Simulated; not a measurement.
A point defect in SnO2. A set of calculations on one system.

Supercell: a = 8.96 Å, b = 8.96 Å, c = 8.96 Å, α = 109.47°, β = 109.47°, γ = 109.47°.

The calculation used an electronic-structure code, DFT PBE, scalar-relativistic, plane waves, PAW.

Core electrons are frozen (PAW), so the maps are meaningful between the atoms, not at the nuclei.

### 1. The defect

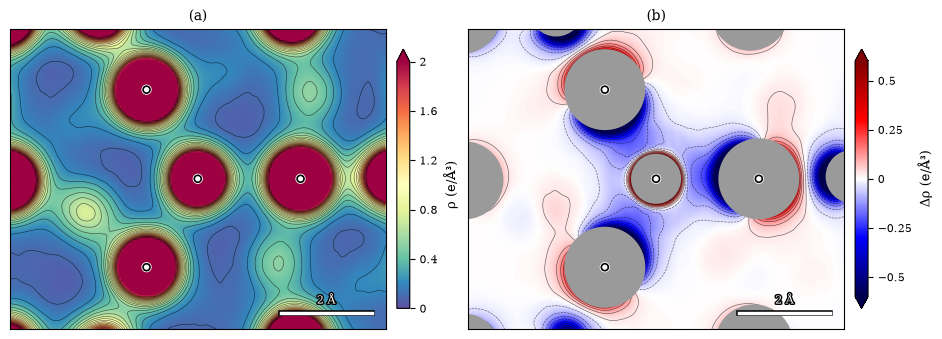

A point defect in SnO2, in a 48-site supercell (relaxed): (a) valence pseudo-density and (b) its difference from the perfect crystal, on a plane through the defect site (centre) and two of its neighbours; periodic copies of the defect may show near the edges. Circles mark nuclei; grey discs cover the cores in (b).

Host space group Pa-3; k mesh 2×2×2, Gaussian smearing of 0.05 eV; spin-polarised. The host cell comes from a database of computed structures, not from a measurement. Periodic copies of the defect are only 9.0 Å apart, so its states may overlap. The defect started at one place with small seeded moments; other sites and spin states weren't tried.

Question: Which defect is it: a tin vacancy, F on an oxygen site or interstitial H?

Answer: F on an oxygen site: the site holds an atom whose density differs from that of its host twins. Counted by group (filled d shells left out), the cell holds 1 valence electron more than the perfect one, and no moment. The electron count is odd, yet no moment remains: both spins share partly filled bands (by smearing, or filled at some k-points only), which isn't shown to be the ground state.

### 2. States near the Fermi level

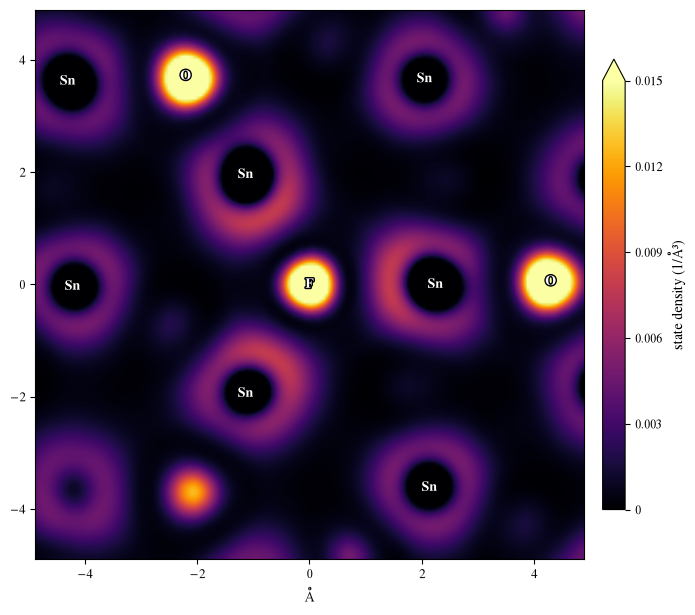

F on an oxygen site in SnO2 (48-site supercell, relaxed). Density of the Kohn–Sham states between −0.25 and +0.25 eV from the Fermi level, scaled to one electron: a map on a plane through the defect site (centre) and two of its neighbours; periodic copies of the defect may show near the edges.

Question: Is this a localised defect state, and where does it sit?

Answer: The summed density of these states is spread over much of the cell: about 10 % lies on the four atoms within 2.3 Å of the site, out of 48.
Shares are sums over atomic cells sized by the Bader volumes.
Projected on a minimal set of atomic orbitals, a measure other than the cells, its character is Sn 5s (40 %), O 2p (35 %) and O 2s (15 %).
The window holds 3.0 one-electron states a cell.
The perfect supercell's gap on this k mesh is 0.6 eV (semilocal functionals narrow gaps, and a coarse mesh can miss the band edges).
The defect cell has no gap at its Fermi level, and these states belong to a host band.

### 3. Changing the charge

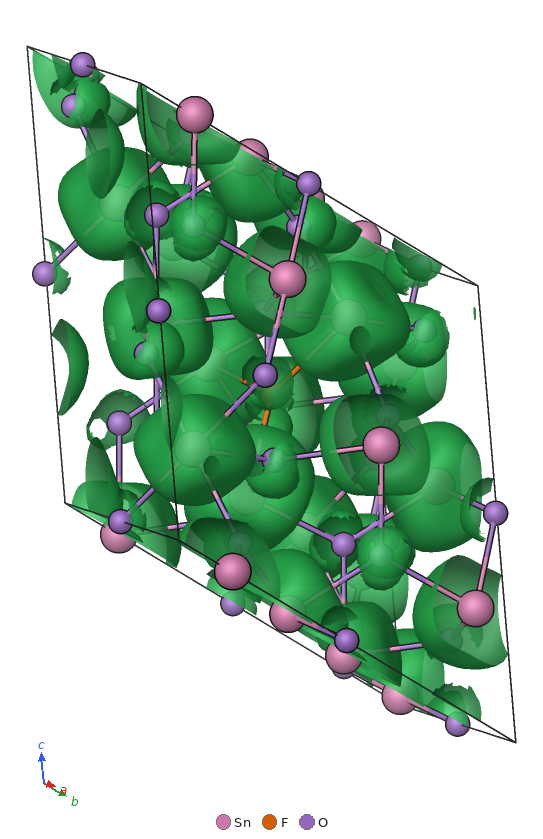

*F on an oxygen site in SnO2 (48-site supercell, charge +1 at the neutral defect's positions). Change of density from the neutral defect, for each electron removed, positive where density is lost: green surfaces at +0.003, none at −0.003 1/Å³, in the supercell (defect at the centre) seen at an oblique angle (the regions close to the nuclei are left out). Cores are masked to 0.9 Å (Sn), 0.6 Å (F) and 0.6 Å (O).*

Host space group Pa-3; k mesh 2×2×2, Gaussian smearing of 0.05 eV; spin-polarised; the charge is compensated by a uniform background, with no correction for the cell's size. The host cell comes from a database of computed structures, not from a measurement. Periodic copies of the defect are only 9.0 Å apart, so its states may overlap. The defect started at one place with small seeded moments; other sites and spin states weren't tried.

Question: Does the defect hold the charge?

Answer: The map is the change of the whole density, so it holds the host's screening as well as the carrier: under 10 % of it stands above the even share that like atoms far from the site hold, and about 10 % lies on the four atoms within 2.3 Å of the site, out of 48.
Shares are sums over atomic cells sized by the Bader volumes.
Neither charge state keeps a moment in this calculation; in the one with an odd electron count both spins share partly filled bands, which isn't shown to be the ground state.
The neutral cell has no gap at its Fermi level: its highest electrons sit in a partly filled band, so moments needn't be whole; PBE's narrow gaps, its spreading of carriers and the small cell can add to this.

Run times: 3.6 min (neutral defect), 8.8 s (perfect supercell), 4.1 min (state densities) and 3.5 min (charged defect), on 4 threads of Arm Neoverse V1, with other jobs on the host.
